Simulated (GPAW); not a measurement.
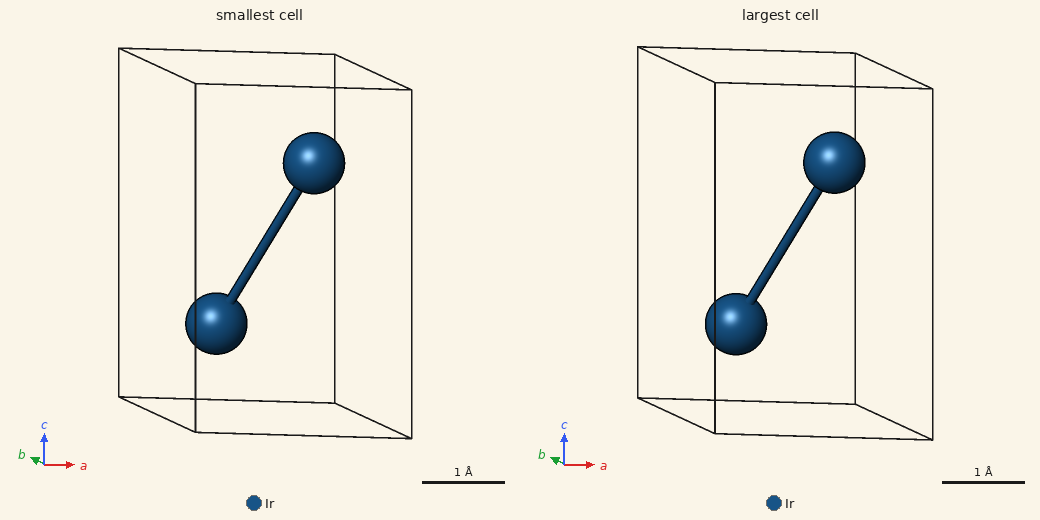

Ir, hexagonal close-packed (Mg type), space group P6₃/mmc (No. 194), relaxed (cell and atoms, zero pressure) with five choices of dispersion term on top of PBEsol; the smallest and the largest of the relaxed conventional cells are drawn to one scale (sticks follow a distance rule). The start was a structure listed in the Materials Project. This isn't the form of Ir at room conditions, which is fcc.

Alike in all runs: GPAW 26.7.0; functional PBEsol; potentials PAW data sets generated in the run's folder for this functional; cutoff 600 eV; k mesh 8 × 8 × 5 on the run's cell of 2 atoms; occupations fermi-dirac, width 0.05 eV; no spin polarisation; no spin-orbit coupling. All runs are metallic.

```tsv
level	volume (Å³/atom)	a (Å)	c (Å)
D4	13.91	2.709	4.376
D3(BJ)	?	?	?
none	14.11	2.722	4.396
D3(BJ)-ATM	13.89	2.708	4.375
D3	13.81	2.702	4.367
```

> What does D3(BJ) give?

Volume 13.81 Å³/atom; a 2.702 Å; c 4.366 Å. That is level with D3 in volume.

> Order the levels by the relaxed volume, smallest first.

D3(BJ) and D3 (13.81 Å³/atom), D3(BJ)-ATM (13.89 Å³/atom), D4 (13.91 Å³/atom), none (14.11 Å³/atom). Rows within a few tenths of a per cent can't be told apart.

Caveat: the grids may change between steps; pairwise dispersion terms can overbind metals strongly; spin-orbit coupling is left out, which matters for Ir, if less for volumes and forces than for levels.

Cost: 5 timed runs behind this (inputs of 2 atoms) needed 56 to 63 s of wall time each (median 58 s), on one thread of AMD EPYC 7R43 (Zen 3). Of these: PBEsol+D3(BJ) cell relaxation, 56 s; PBEsol cell relaxation, 56 s; PBEsol+D3 cell relaxation, 58 s; PBEsol+D4 cell relaxation, 63 s. This isn't a like-for-like benchmark. The hosts were shared with other jobs.
